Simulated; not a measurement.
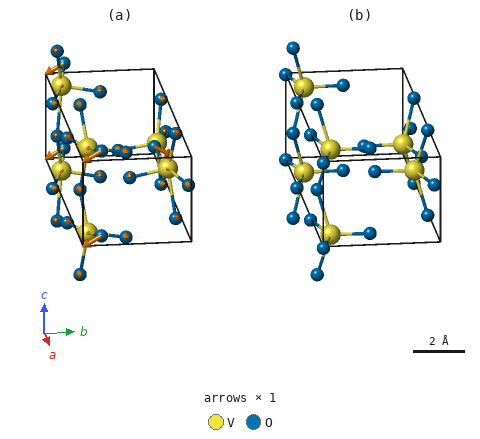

The structure of solid V$_{2}$O$_{5}$ (built on the database_31 type) (coarse preliminary run) before (left) and after (right) a relaxation, at one scale. The orange arrows give the displacements (the part carried along by the change of the cell is left out), at their true length.

A ball-and-stick model of the cell of the calculation, seen from a free direction.

Case: structure reported for this formula (Pmn2_1, No. 31).

These are results of an electronic-structure code, DFT PBE, scalar-relativistic, plane waves, PAW, not measurements. Set-up: plane-wave cutoff 420 eV; k-point mesh 2 × 4 × 6; occupations gaussian; smearing width 0.1 eV; no spin polarisation; cell and atoms relaxed; force threshold 0.04 eV/Å; at most 70 steps.

**Summarise the run.**

Over 11 accepted moves (13 points after the start) the energy falls by 403 meV per atom. The largest force component goes from 3.7 to 0.01 eV/Å. Pressure: 16.61 GPa at the start and 0.13 GPa at the end. At 2 points the geometry stayed and the basis and grid were re-selected for the new cell (energy shift of 4.9 meV per atom at most each time). The largest moves relative to the cell, 0.92 Å, are those of O atoms. Largest moves by element: O 0.92 Å, V 0.10 Å. Cell: a 11.480 → 11.566 Å (+0.7 %), b 4.360 → 4.710 Å (+8.0 %), c 3.555 → 3.563 Å (+0.2 %). Volume +9.1 %. Some distances before and after: O–V 1.746 → 1.887 Å, O–V 2.015 → 1.887 Å, O–V 1.923 → 2.046 Å, O–V 1.752 → 1.788 Å. Bond angles that change, for instance: O–V–O 120.1° → 97.0°, O–V–O 169.0° → 147.9°, O–V–O 85.8° → 105.3°. The space group (tolerance 0.01 Å) goes from Pmn2_1 (No. 31) to Pmmn (No. 59). Cost: 2.7 min on 4 threads of Arm Neoverse V1, with other jobs on the host, peak memory 0.73 GiB.
